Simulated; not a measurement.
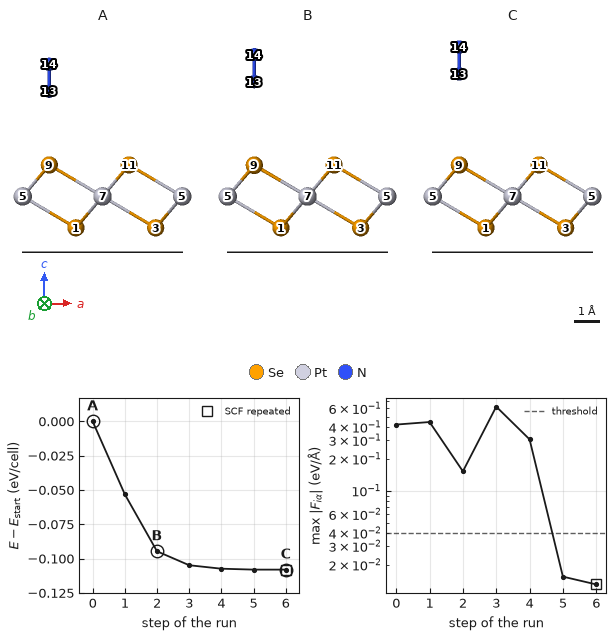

Frames of a constrained relaxation of a slab of composition Pt2Se4N (cut from the P-3m1 phase), marked on the history of the run. Style: ball-and-stick. Shown: the cell of the calculation, outlined in the plane, without the vacuum, along the b axis.

Case: 1 N2 a cell, upright, over a top Se site. The slab is the (0 0 1) face of PtSe2 with N2 on it. 4 atoms are held fixed.

Theory: DFT PBE+D3(BJ), scalar-relativistic, plane waves, PAW. Set-up: plane-wave cutoff 420 eV; k-point mesh 3 × 3 × 1; occupations gaussian; smearing width 0.1 eV; no spin polarisation; dipole correction; atoms relaxed in a fixed cell; force threshold 0.04 eV/Å; at most 100 steps.

**Describe the path.**

The energy falls by 0.108 eV per cell of the calculation in 5 accepted moves (6 points after the start). Largest force component: 0.42 eV/Å at the start, 0.013 eV/Å at the end. 1 step only repeated the SCF at the same geometry. The largest moves, 0.71 Å, are those of N atoms. Se and Pt stay in place. The lattice vectors keep their values. The run took 66 s on 4 threads of Arm Neoverse V2, on a shared host, peak memory 2 GiB. From step 0 to 2: N atoms move most (0.39 Å), energy −94.6 meV per cell of the calculation. From step 2 to 6: N atoms move most (0.32 Å), energy −13.4 meV per cell of the calculation.

```csv
step,"E − E(0), meV/atom","largest force component, eV/Å",note
0,0.00,0.4217,
1,-3.79,0.4457,
2,-6.76,0.1525,
3,-7.48,0.6229,
4,-7.66,0.3057,
5,-7.71,0.0154,
6,-7.71,0.0130,"same geometry, SCF repeated"
```

Limits of the set-up: the periodic images lie only 7.5 Å apart, so the values are limited by the cell's size.
